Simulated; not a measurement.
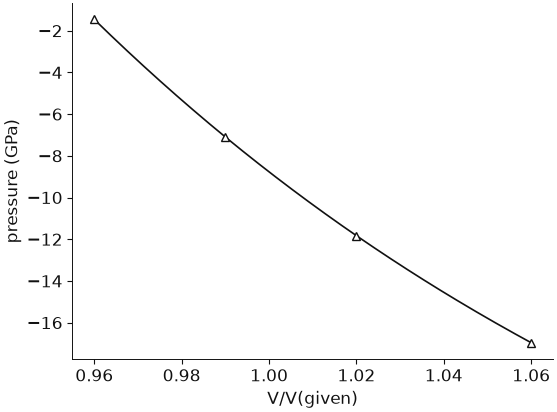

Plotted: pressure against V/V(given).

Calculation: periodic Kohn-Sham DFT of a crystal at fixed atoms, scaled to the stated factor times the given cell; pressure positive in compression. Level: PBEsol.

**For which of these solids was it computed?**
A. SnS, Fm-3m (No. 225), 24.4 Å³/atom
B. TiPt, Pm-3m (No. 221), 16.3 Å³/atom
C. NaH, Fm-3m (No. 225), 14.5 Å³/atom

B, TiPt: pressure from −17.0 GPa to −1.5 GPa. The others give: NaH, pressure from −2.200 GPa to 0.163 GPa; SnS, pressure from −4.481 GPa to 2.148 GPa.

For SnS, limits of the calculation: PAW files made with PBE; small gap, it may come from the mesh.

For TiPt, limits of the calculation: PAW files made with PBE; no spin-orbit coupling on heavy atoms; the volumes run don't bracket the minimum of the energy, so any equilibrium value is extrapolated.

Cost: 22 timed runs behind this (inputs of 2 atoms) needed 2.3 to 12 s of wall time each (median 3.3 s), on one thread of Arm Neoverse V1 or Arm Neoverse V2. The hosts were shared with other jobs. The program was a development build.
